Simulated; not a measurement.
Here is a crystal structure:

```
W Si
1.0
     5.94295    0.00000    0.00000
     0.00000    5.94295    0.00000
     0.00000    0.00000    4.89756
W Si
8 4
Direct
  0.34047 0.15953 0.50000
  0.84047 0.34047 0.50000
  0.15953 0.34047 0.00000
  0.65953 0.15953 0.00000
  0.84047 0.65953 0.00000
  0.34047 0.84047 0.00000
  0.65953 0.84047 0.50000
  0.15953 0.65953 0.50000
  0.00000 0.00000 0.25000
  0.00000 0.00000 0.75000
  0.50000 0.50000 0.75000
  0.50000 0.50000 0.25000
```

### What crystal do these data define?

Chemical formula SiW2. The atoms follow space group I4/mcm (No. 140); the Bravais lattice is body-centred tetragonal. Content of the cell: 4 Si, 8 W (Z = 4). Each W is bonded to four Si and three W (2.55 Å to Si, 2.68 to 2.88 Å to W). Each Si atom is coordinated by eight W and two Si (2.55 Å to W, 2.45 Å to Si). Some metal-metal contacts may not be counted. The bonds build a three-dimensional framework.

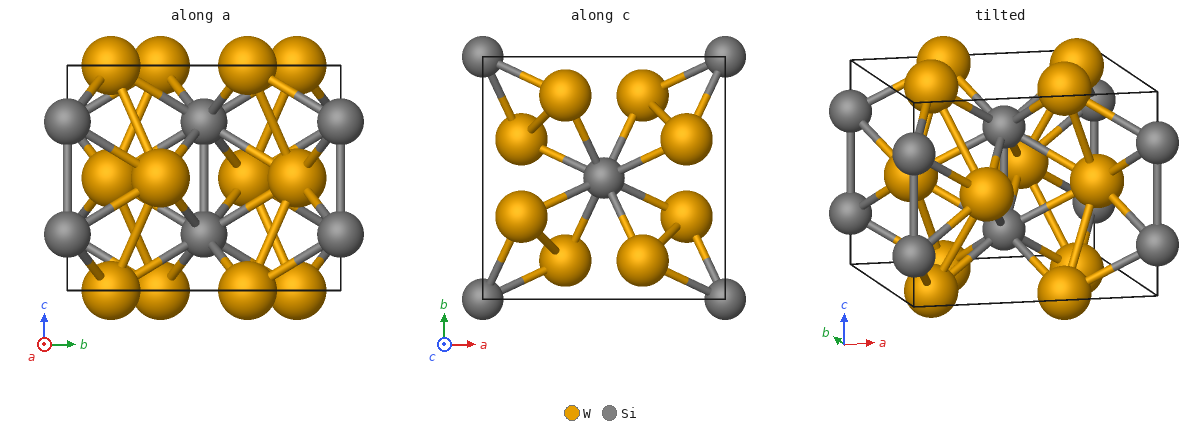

The figure gives a ball-and-stick picture of the atoms, viewed along the a axis, along the c axis and slightly off an axis. The parallelepiped is the conventional unit cell. Colours: silicon grey, tungsten orange.

It goes back to a structure listed in the Materials Project, with elements exchanged, so it need not be a known form of the compound. It is drawn as it came out of a relaxation with DFT r2SCAN, scalar-relativistic, plane waves, PAW.

Timing: a run of the r2SCAN cell relaxation behind this (6 atoms in its input) took 6.4 min of wall time on one thread of Intel Xeon at 2.5 GHz (Skylake/Cascade Lake), with a peak memory of 0.79 GiB. Command: `dft run input.yaml --threads 1 --pin off --max-ram 2560MiB --backend cpu --events-out ev --progress --plain --runs-dir out`. The host was shared, and the program was a development build.
